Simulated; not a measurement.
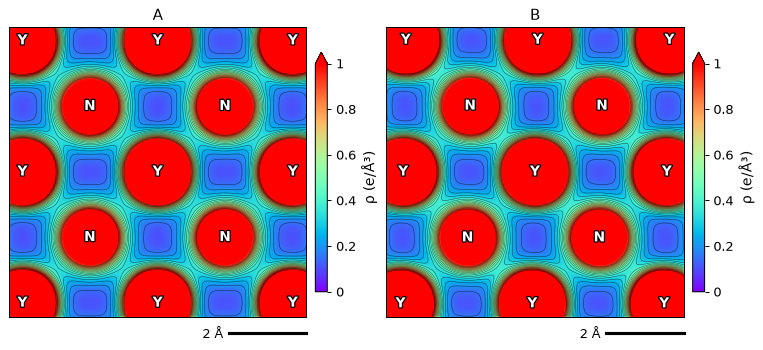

YN. The valence electron density of two cells that differ in size and shape, on the (011) plane of each (indices in the axes of the calculation cell), at one length scale and on one colour scale: A has 14.5 Å³ an atom and B 13.9.

These are results of DFT, PBE, PAW with the program's default frozen-core files, scalar-relativistic, not measurements.

Core electrons are frozen (PAW), and the valence fields are smoothed inside the atomic spheres.

Q: What does the compression do to the bonding and the properties?

A: From the larger cell to the smaller, the shortest Y–N contact goes from 2.44 to 2.39 Å, and the density at its midpoint from 0.35 to 0.38 e/Å³; the pressure goes from 3.0 to 11 GPa.

Time and hardware: two timed runs behind this (inputs of 2 atoms) took 2.6 s of wall time each, on one thread of Intel Xeon Platinum 8488C (Sapphire Rapids). The hosts were shared with other jobs. The program was a development build.
